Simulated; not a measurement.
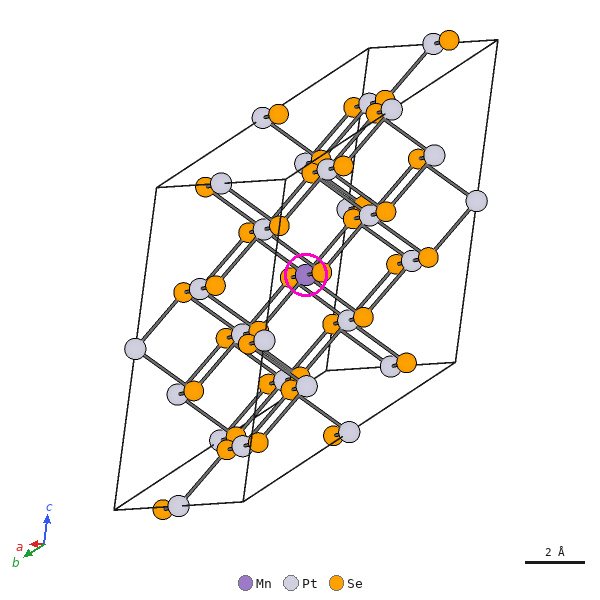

Crystal structure, ball-and-stick style, seen from a general direction. The lines enclose the supercell; boundary atoms appear with their images. The host is PtSe$_{2}$, in a cell of 48 sites, and the cell carries a charge of -1. A ring marks the defect's site.

Describe the defect.

Answer. Manganese on a platinum site (a substitutional impurity). It is bonded to six Se in a distorted octahedral arrangement at about 2.5 Å.

Method used: unnamed code, DFT PBE, scalar-relativistic, plane waves, PAW. It ran with a basis cut at 420 eV, a 2×2×2 mesh of k-points, Gaussian smearing of 0.01 eV, collinear spins.

Is the defect magnetic?

Answer. Yes, a net moment of 2.5 μB per cell in this solution.

The atoms were relaxed in the host's cell with DFT PBE, scalar-relativistic, plane waves, PAW.

Timing: the PBE relaxation behind this (48 atoms in its input) needed 4.2 min on 4 threads of AMD EPYC 9R45 (Zen 5), with a peak memory of 7.4 GiB. The machine was shared, and the program was a development build.
